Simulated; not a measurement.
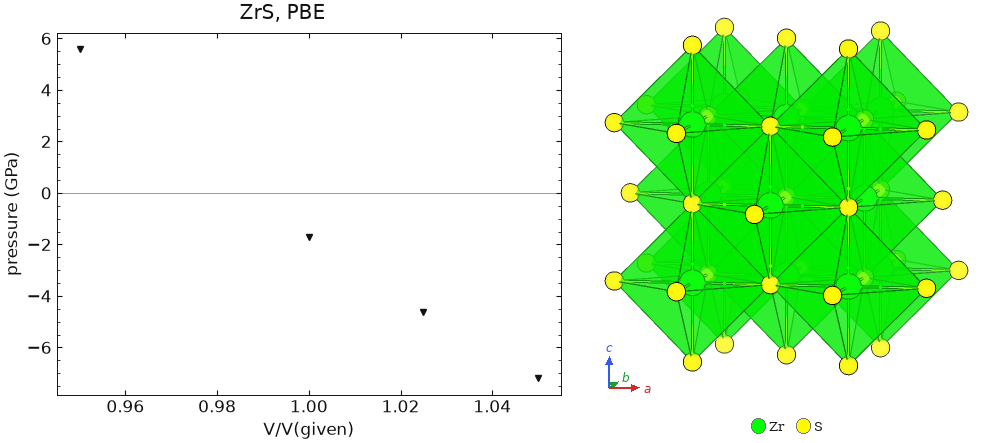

Plotted: pressure against V/V(given) for ZrS, space group Fm-3m (No. 225). The conventional cell is drawn beside the plot.

Cell as given: a = 3.712 Å, b = 3.712 Å, c = 3.712 Å, α = 60.00°, β = 60.00°, γ = 60.00°; 2 atoms.

Calculation: periodic Kohn-Sham DFT of a crystal at fixed atoms, scaled to the stated factor times the given cell; pressure positive in compression. Level: PBE.

```
       setting            value
        method  frozen-core PAW
    relativity           scalar
        k mesh            9×9×9
   occupations      Fermi–Dirac
smearing width          0.03 eV
   wave cutoff           420 eV
       PAW set           soft_2
```

V(given) is 18.09 Å³/atom.

The point at V/V(given) 0.975 is left out of the plot. What does the calculation give there?

```csv
V/V(given),pressure (GPa)
0.975,1.7
```

Cost: 5 timed runs behind this (inputs of 2 atoms) needed 2.7 to 11 s of wall time each (median 2.7 s), on one thread (processor not recorded). The program was a development build.
